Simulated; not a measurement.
System: LaN, space group P4/nmm (No. 129), 4 atoms in the cell. The cell is scaled at fixed shape and fractional positions. At 18.67 Å³/atom, a = 4.458 Å, c = 3.756 Å (tetragonal axes). Method: LDA, built-in PAW, no spin polarisation, no spin-orbit coupling, 5×5×6 k mesh, 420 eV cutoff.

At 18.67 Å³/atom the direct gaps are 1.90 eV (Γ) and 3.92 eV (Z).

How does each gap move from 17.55 Å³/atom to 19.79 Å³/atom?

Γ falls by 0.25 eV and Z falls by 0.54 eV. A straight line against ln V has a slope of −4.5 eV at Z. No slope is given for Γ, where the curve bends too much.

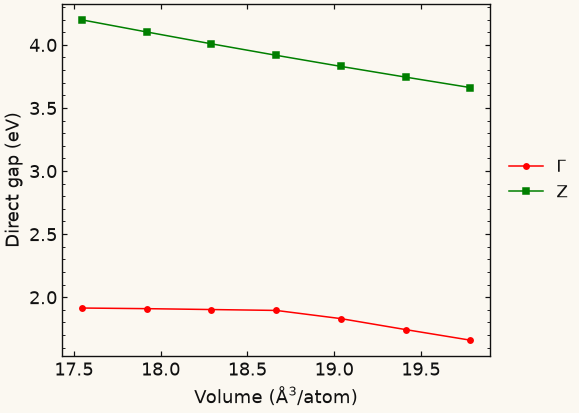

Direct gap at each named k point.

| volume | Γ (eV) | Z (eV) |
| --- | --- | --- |
| 17.55 Å³/atom | 1.91 | 4.20 |
| 17.92 Å³/atom | 1.91 | 4.10 |
| 18.29 Å³/atom | 1.90 | 4.01 |
| 18.67 Å³/atom | 1.90 | 3.92 |
| 19.04 Å³/atom | 1.83 | 3.83 |
| 19.41 Å³/atom | 1.74 | 3.74 |
| 19.79 Å³/atom | 1.66 | 3.66 |

The smallest gap over all k points computed is 1.59, 1.60, 1.60, 1.60, 1.55, 1.47 and 1.39 eV in turn; it lies up to 0.32 eV under the lowest value plotted. Spin-orbit coupling is left out, which matters for La. The PAW data sets were made with another functional. Semilocal functionals put the empty 4f levels of La too low. LDA, GGA and most meta-GGA functionals understate gaps. The usual form of LaN is rocksalt. A mesh with an odd division misses points of the zone boundary, where a smaller gap can lie.

Run times: 7 timed runs behind this (LDA single point; inputs of 4 atoms) took 2.9 to 4.1 s of wall time each (median 3.4 s), on one thread of Intel Xeon at 2.3 GHz. Launch command: `dft run input.yaml --threads 1 --pin off --max-ram 3584MiB --backend cpu --events-out ev --progress --plain --runs-dir out`. The hosts were shared with other jobs. The program was a development build.
